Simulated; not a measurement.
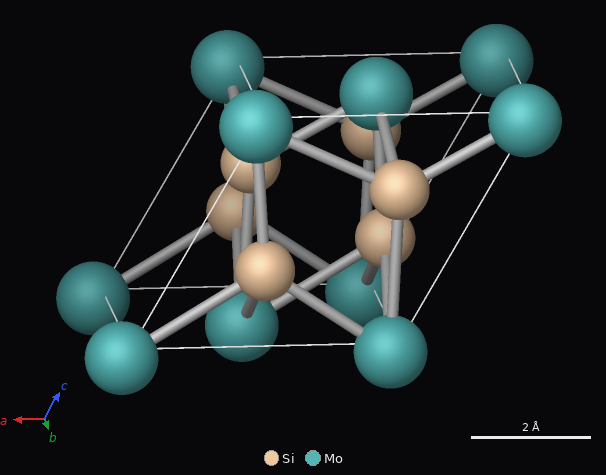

Crystal structure, ball-and-stick style, seen from a general direction. Thin lines show the conventional unit cell, with boundary atoms drawn in all their periodic places.

Si₂Mo, space group Cm (No. 8), a = 4.55 Å, b = 4.55 Å, c = 4.55 Å, α = 90.00°, β = 120.02°, γ = 90.00°.

Computed with an electronic-structure code, DFT PBE, scalar-relativistic, plane waves, PAW. Settings: an energy cutoff of 420 eV, k-points about 0.14 Å⁻¹ apart, Gaussian smearing of 0.15 eV, no spin polarisation.

**How large a gap does the method give, if there is one?**

A metal: bands cross the Fermi level.

**State the hydrostatic pressure.**

The computed pressure is 3.6 GPa (compressed: it would expand). The stress isn't hydrostatic: its largest component is 4.6 GPa in size.

The cell started as a structure as deposited in the Crystallography Open Database. The cell was then strained or its atoms displaced on purpose. It was run through an electronic-structure code as a DFT input.

At this level of theory the cell isn't at rest (force components up to 2.0 eV/Å), so its distances can differ from those at equilibrium, the more so the softer the solid.

Time and hardware: the PBE single point behind this (3 atoms in its input) took 60 s (wall time) on 2 threads of Arm Neoverse V1, with a peak memory of 1.6 GiB. Launch command: `dft run input.yaml --threads 2 --pin off --max-ram 5120MiB --backend cpu --events-out ev --progress --plain --runs-dir out`. The host was shared with other jobs. The program was a development build.
